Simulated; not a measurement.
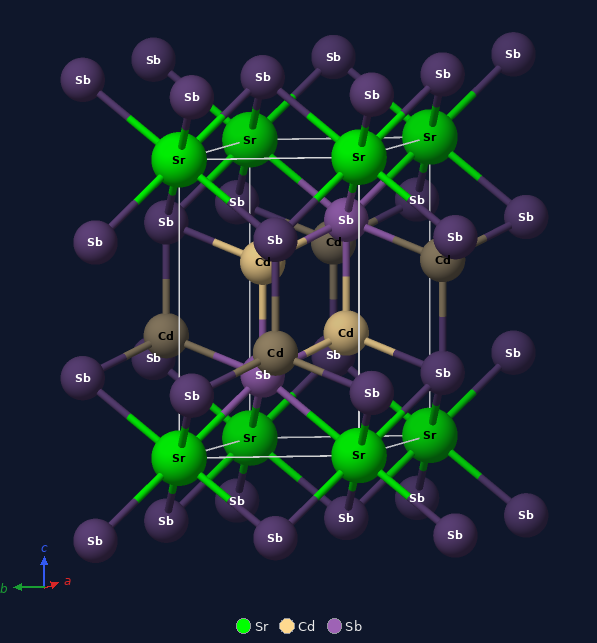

The image is a ball-and-stick drawing of a crystal, viewed from a general direction. Atoms at the boundary of the conventional unit cell (the box) are drawn once for each face, edge or corner they touch. Atoms just outside the outline that bond to atoms inside are added, in fainter colours.

SrCd$_{2}$Sb$_{2}$, space group P-3m1 (No. 164), a = 4.75 Å, b = 4.75 Å, c = 7.88 Å, α = 90.00°, β = 90.00°, γ = 120.00°.

Method used: unnamed code, DFT, PBE0, plane waves, PAW. It ran with E_cut = 420 eV, a 6×6×2 mesh of k-points, no spin polarisation.

Question: Classify it as metallic or gapped, with the value.

Answer: A semiconductor at this level, with a gap of 1.15 eV, indirect; the smallest direct gap is 1.18 eV.

Question: What is the computed pressure?

Answer: The computed pressure is -0.1 GPa, close to zero.

Starting structure: a structure as deposited in the Crystallography Open Database. Earlier steps of the study may have refined or changed the cell and positions. It was run through an electronic-structure code as a DFT input.
